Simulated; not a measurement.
Mn8Pt8Se (slab)

```
CELL_PARAMETERS angstrom
5.87228 0.00000 0.00000
0.00000 4.57573 0.00000
0.00000 0.00000 25.75584
ATOMIC_POSITIONS crystal
Mn 0.00000 0.41175 0.33002
Mn 0.50000 0.41175 0.33002
Pt 0.25000 0.91175 0.33002
Pt 0.75000 0.91175 0.33002
Mn 0.00000 0.82350 0.41746
Mn 0.50000 0.82350 0.41746
Pt 0.25000 0.32350 0.41746
Pt 0.75000 0.32350 0.41746
Mn 0.00000 0.31047 0.50369
Mn 0.50000 0.31307 0.50346
Pt 0.24804 0.80969 0.50681
Pt 0.75196 0.80969 0.50681
Mn 0.00000 0.81081 0.60013
Mn 0.50000 0.82389 0.59429
Pt 0.25311 0.32867 0.58773
Pt 0.74689 0.32867 0.58773
Se 0.00000 0.21409 0.66403
```

Relaxed with some atoms or directions held in place (force components of up to 0.6 eV/Å remain); the SCF solution may not be the lowest one; the program warned that another magnetic order may lie lower; spin-polarised.

The calculation used DFT PBE, scalar-relativistic, plane waves, PAW.

In a PAW calculation such maps are meaningful between the atoms, not at the nuclei.

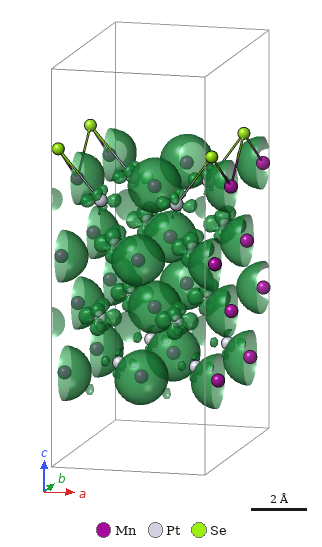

Figure 1. Isosurfaces of the spin density at +0.15 (green) and −0.15 e/Å³ (red), seen slightly off an axis. Sticks mark near contacts.

Describe the spin distribution.

The largest spin moments sit on Mn: +3.9 μB (×8) in one cell of 17 atoms, with smaller moments on other sites: Pt (up to +0.44 μB): parallel moments (a ferromagnetic arrangement) in this solution. The cell of the calculation (17 atoms) carries 35.3 μB of net spin moment. Only one sign reaches the isovalue.

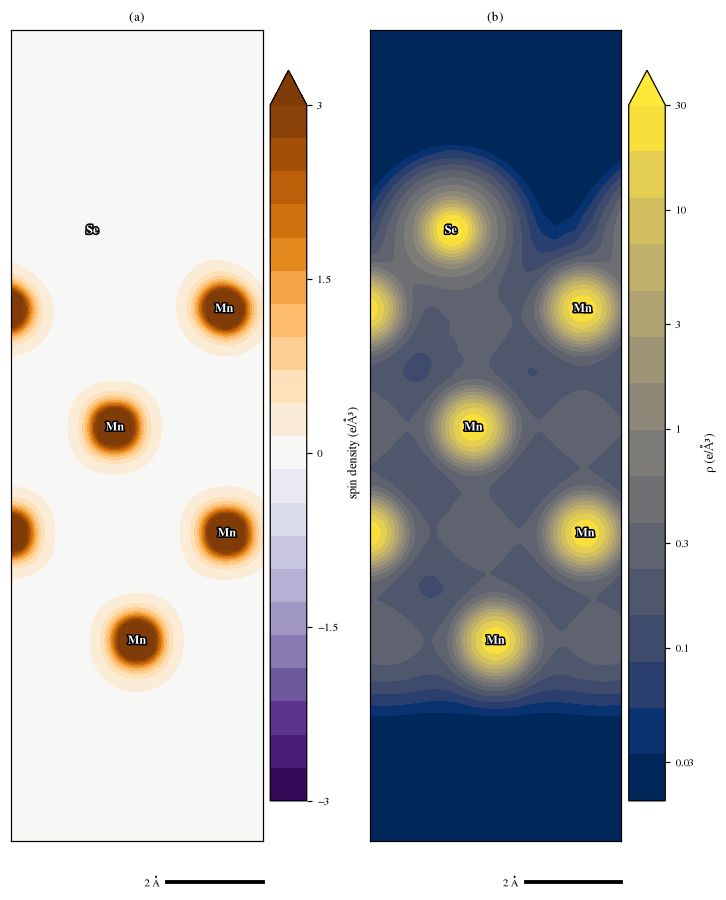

Figure 2. (a) spin density; (b) valence electron density on the (100) plane of the calculation cell, a cut from vacuum to vacuum.

What does the map show?

- Atoms in the plane: Mn and Se.
- The density dies away to nearly zero in the vacuum.

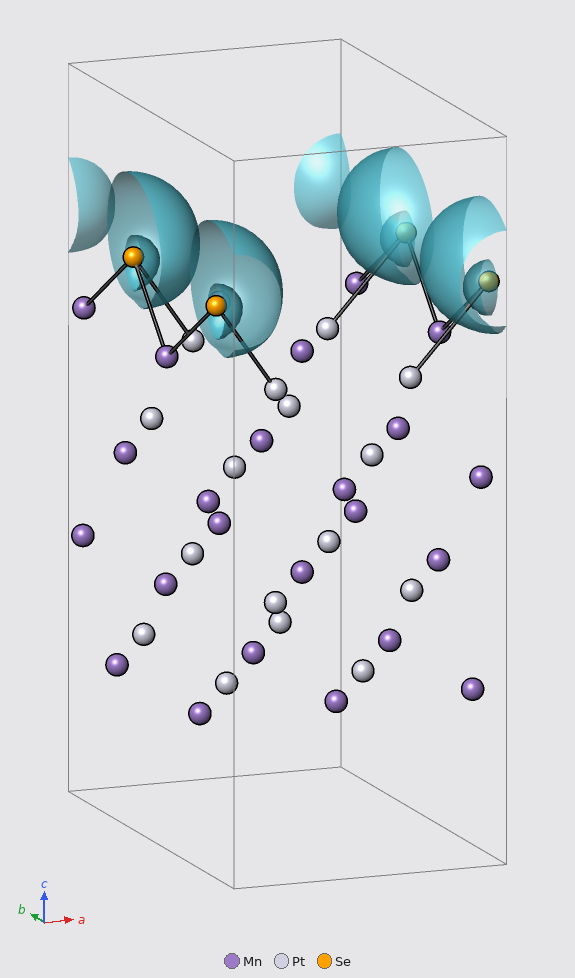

Figure 3. Isosurface of the electron localisation function at 0.6 (cyan), seen at an oblique angle. Core shells and regions of very low density are left out. Sticks mark near contacts.

Describe the localisation domains.

At this value the surface marks out one region wrapped around Se (its valence shell), counted in one cell of 17 atoms. Counts are for one cell; the picture repeats the cell along the surface. Profiles from the grid: Mn–Se (2.47 Å): the ELF is about 0.50 at the midpoint. Pt–Se (2.52 Å): the ELF is about 0.40 at the midpoint and 0.25 at its lowest between the atoms.

Run time: the PBE relaxation behind this (17 atoms in its input) needed 13 min (wall time) on 4 threads of AMD EPYC 9R45 (Zen 5), with a peak memory of 4.3 GiB. The command was `dft run input.yaml --threads 4 --pin off --max-ram 10240MiB --backend cpu --events-out ev --progress --plain --runs-dir out`. The host was shared with other jobs. The program was a development build.
